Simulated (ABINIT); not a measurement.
# Mo2N (R-3m) in ABINIT: band structure with LDA

Aim: the band structure of Mo2N with LDA.

Everything below comes from runs of ABINIT 10.8.3 (patched build). Logs are shortened: lines on timing, memory, paths and dates and some standing lists are left out, and cuts for length are marked. The log counts tension as positive stress, the text compression.

**1. The structure**

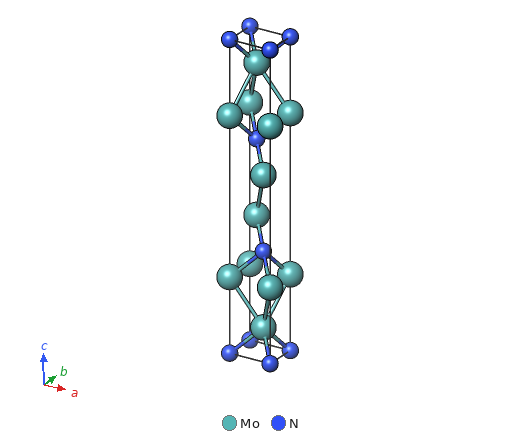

The structure, seen slightly off an axis (molybdenum teal, nitrogen blue).

The cell comes from a database or a generator and needn't be the stable form of this composition.

**2. Band structure, LDA**

File run.abi:

```
ndtset 2

pp_dirpath "./"
pseudos "Mo.LDA_PW-JTH.xml, N.LDA_PW-JTH.xml"

acell 9.9617008428 9.9617008428 9.9617008428
rprim
     0.2733149574     0.1577984642     0.9488933443
    -0.2733149574     0.1577984642     0.9488933443
     0.0000000000    -0.3155969284     0.9488933443
ntypat 2
znucl 42 7
natom 3
typat 1 1 2
xred
     0.7571085200     0.7571085200     0.7571085200
     0.2428914800     0.2428914800     0.2428914800
     0.0000000000     0.0000000000     0.0000000000

ecut 26.0
pawecutdg 48.0

ixc 7

occopt 3
tsmear 0.05 eV

nstep 100

iomode 3
prtwf 0
prteig 0
prtebands 0
prtden1 1

kptopt1 1
ngkpt1 11 11 11
nshiftk1 1
shiftk1 0.0 0.0 0.0
nband1 21
tolvrs1 1.0e-9

iscf2 -2
getden2 1
nband2 27
nbdbuf2 4
tolwfr2 1.0e-11
kptopt2 -2
ndivsm2 8
prteig2 1
prtvol2 -3
kptbounds2
     0.0000000000     0.0000000000     0.0000000000
     0.5000000000     0.0000000000     0.0000000000
     0.5000000000     0.1851032094    -0.1851032094
```

Potentials or basis: JTH PAW LDA v2.0.

The run is started by

```bash
$ abinit run.abi > log 2>&1
```

run.abo:

```text
.Version 10.8.3 of ABINIT
 DATASET    1 : space group R-3 m (#166); Bravais hR (rhombohedral)
================================================================================
 Values of the parameters that define the memory need for DATASET  1.
     intxc =       0    ionmov =       0      iscf =      17    lmnmax =      18
     lnmax =       6     mgfft =      48  mpssoang =       3    mqgrid =    3001
     natom =       3  nloc_mem =       2    nspden =       1   nspinor =       1
    nsppol =       1      nsym =      12    n1xccc =       1    ntypat =       2
    occopt =       3   xclevel =       1
       mpw =        1564          nfft =      110592          nkpt =         146
 PAW method is used; the additional fine FFT grid is defined by:
   mgfftf=        64    nfftf =    262144
================================================================================
================================================================================

 DATASET    2 : space group R-3 m (#166); Bravais hR (rhombohedral)
================================================================================
 Values of the parameters that define the memory need for DATASET  2.
     intxc =       0    ionmov =       0      iscf =      -2    lmnmax =      18
     lnmax =       6     mgfft =      48  mpssoang =       3    mqgrid =    3001
     natom =       3  nloc_mem =       2    nspden =       1   nspinor =       1
    nsppol =       1      nsym =      12    n1xccc =       1    ntypat =       2
    occopt =       3   xclevel =       1
       mpw =        1552          nfft =      110592          nkpt =          22
 PAW method is used; the additional fine FFT grid is defined by:
   mgfftf=        64    nfftf =    262144
================================================================================
================================================================================

--------------------------------------------------------------------------------
------------- Echo of variables that govern the present computation ------------
--------------------------------------------------------------------------------
 -outvars: echo values of preprocessed input variables --------
            acell      9.9617008428E+00  9.9617008428E+00  9.9617008428E+00 Bohr
              amu      9.59400000E+01  1.40067400E+01
             ecut      2.60000000E+01 Hartree
           getden1          0
           getden2          1
             iscf1         17
             iscf2         -2
              ixc           7
           jdtset        1    2
           kptopt1          1
           kptopt2         -2
         kptrlatt       11    0    0      0   11    0      0    0   11
          kptrlen1     5.98990005E+01
          kptrlen2     3.00000000E+01
[... 556 lines left out ...]

 ----iterations are completed or convergence reached----

 Mean square residual over all n,k,spin=   50.560E-13; max=  99.456E-13
 reduced coordinates (array xred) for    3 atoms
       0.757108520000      0.757108520000      0.757108520000
       0.242891480000      0.242891480000      0.242891480000
       0.000000000000      0.000000000000      0.000000000000

 cartesian coordinates (angstrom) at end:
    1     -0.00000000000000    -0.00000000000000    11.36138865719945
    2     -0.00000000000000     0.00000000000000     3.64489955257984
    3      0.00000000000000     0.00000000000000     0.00000000000000
 length scales=  9.961700842800  9.961700842800  9.961700842800 bohr
              =  5.271505064267  5.271505064267  5.271505064267 angstroms
 Eigenvalues (hartree) for nkpt=  22  k points:
 kpt#   1, nband= 27, wtk=  1.00000, kpt=  0.0000  0.0000  0.0000 (reduced coord)
  -1.74621   -1.74097   -0.81415   -0.77876   -0.77822   -0.77822   -0.77433   -0.77433
  -0.10338    0.22365    0.32141    0.32141    0.35993    0.44271    0.45400    0.45400
   0.49136    0.52484    0.52484    0.54275    0.54275    0.64199    0.64199    0.75697
   0.87465    0.96146    1.05209
 kpt#   2, nband= 27, wtk=  1.00000, kpt=  0.0385  0.0000  0.0000 (reduced coord)
  -1.74612   -1.74092   -0.81394   -0.77946   -0.77833   -0.77804   -0.77487   -0.77444
  -0.10278    0.22484    0.31735    0.32160    0.36302    0.44369    0.45230    0.45523
   0.48546    0.52369    0.52619    0.54428    0.54653    0.64028    0.64281    0.76283
   0.87580    0.96330    1.05418
 kpt#   3, nband= 27, wtk=  1.00000, kpt=  0.0769  0.0000  0.0000 (reduced coord)
  -1.74587   -1.74078   -0.81331   -0.78105   -0.77866   -0.77802   -0.77644   -0.77479
  -0.10101    0.22828    0.30794    0.32210    0.36965    0.44476    0.44865    0.45880
   0.47321    0.52171    0.52635    0.54749    0.55723    0.63669    0.64534    0.77859
   0.87870    0.96889    1.05841
 kpt#   4, nband= 27, wtk=  1.00000, kpt=  0.1154  0.0000  0.0000 (reduced coord)
  -1.74547   -1.74055   -0.81229   -0.78338   -0.77918   -0.77899   -0.77816   -0.77533
[... 79 lines left out ...]
  -1.73855   -1.73828   -0.80499   -0.80389   -0.80067   -0.79571   -0.78646   -0.78532
  -0.06517    0.23631    0.25993    0.27229    0.39268    0.40846    0.41952    0.47544
   0.53000    0.57644    0.59653    0.61631    0.64169    0.68518    0.83828    0.86671
   0.90222    0.93379    1.01219
 kpt#  21, nband= 27, wtk=  1.00000, kpt=  0.5000  0.1620 -0.1620 (reduced coord)
  -1.73839   -1.73834   -0.80529   -0.80325   -0.80164   -0.79580   -0.78612   -0.78559
  -0.06508    0.23923    0.25119    0.27412    0.39292    0.41101    0.42465    0.48447
   0.52749    0.57884    0.59003    0.61198    0.63131    0.69257    0.84909    0.85549
   0.90656    0.95747    1.00101
 kpt#  22, nband= 27, wtk=  1.00000, kpt=  0.5000  0.1851 -0.1851 (reduced coord)
  -1.73849   -1.73829   -0.80641   -0.80531   -0.79929   -0.79460   -0.78597   -0.78568
  -0.06550    0.24249    0.24466    0.27419    0.39536    0.40991    0.42945    0.49133
   0.52379    0.58613    0.58625    0.60529    0.62501    0.69287    0.84224    0.85429
   0.91955    0.96259    0.99203

== END DATASET(S) ==============================================================
================================================================================

 -outvars: echo values of variables after computation  --------
            acell      9.9617008428E+00  9.9617008428E+00  9.9617008428E+00 Bohr
           etotal1    -1.4819156999E+02
            fcart1     8.4355785425E-19 -6.6831243235E-19 -7.3516245639E-03
                      -8.4355785425E-19  6.6831243235E-19  7.3516245639E-03
                      -0.0000000000E+00 -0.0000000000E+00 -0.0000000000E+00
            rprim      2.7331495740E-01  1.5779846420E-01  9.4889334430E-01
                      -2.7331495740E-01  1.5779846420E-01  9.4889334430E-01
                       0.0000000000E+00 -3.1559692840E-01  9.4889334430E-01
           strten1     3.7015732164E-04  3.7015733335E-04  5.3241108111E-04
                       0.0000000000E+00  0.0000000000E+00  0.0000000000E+00
           xangst     -7.6994306990E-17 -1.6085677586E-16  1.1361388657E+01
                      -2.9851150998E-18  9.7540218041E-18  3.6448995526E+00
                       0.0000000000E+00  0.0000000000E+00  0.0000000000E+00
             xred      7.5710852000E-01  7.5710852000E-01  7.5710852000E-01
                       2.4289148000E-01  2.4289148000E-01  2.4289148000E-01
                       0.0000000000E+00  0.0000000000E+00  0.0000000000E+00
 Calculation completed.
```

It took 6.9 min on 1 thread of Arm Neoverse V2, shared host; peak memory 0.31 GiB.

Results:

```
Free energy                                           : -4032.4980 eV
Pressure                                              : -12.5 GPa
Largest force                                         : 0.378 eV/Å
Band gap on the k mesh                                : none (metal or under the smearing width)
Valence electrons inside the program's atomic spheres : Mo 11.30; N 2.56
```

Forces in eV/Å, atoms in the order of the input:
```
Mo   0.000  0.000 -0.378
Mo   0.000  0.000  0.378
N    0.000  0.000  0.000
```

Levels at the corners of the path, in eV from the Fermi level:
| point | band 15 | band 16 | band 17 | band 18 | band 19 | band 20 |
| --- | --- | --- | --- | --- | --- | --- |
| Γ | -1.47 | -1.47 | -0.45 | 0.46 | 0.46 | 0.95 |
| L | -1.27 | -1.05 | -0.42 | 2.72 | 2.92 | 3.01 |
| B1 | -2.13 | -0.45 | 0.43 | 2.13 | 2.13 | 2.65 |

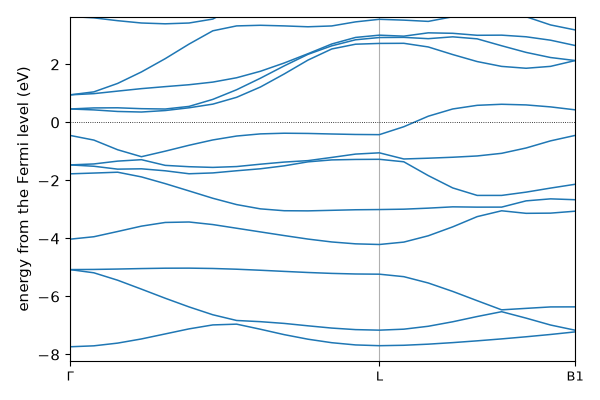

Bands along the path. Deeper bands lie below the picture.
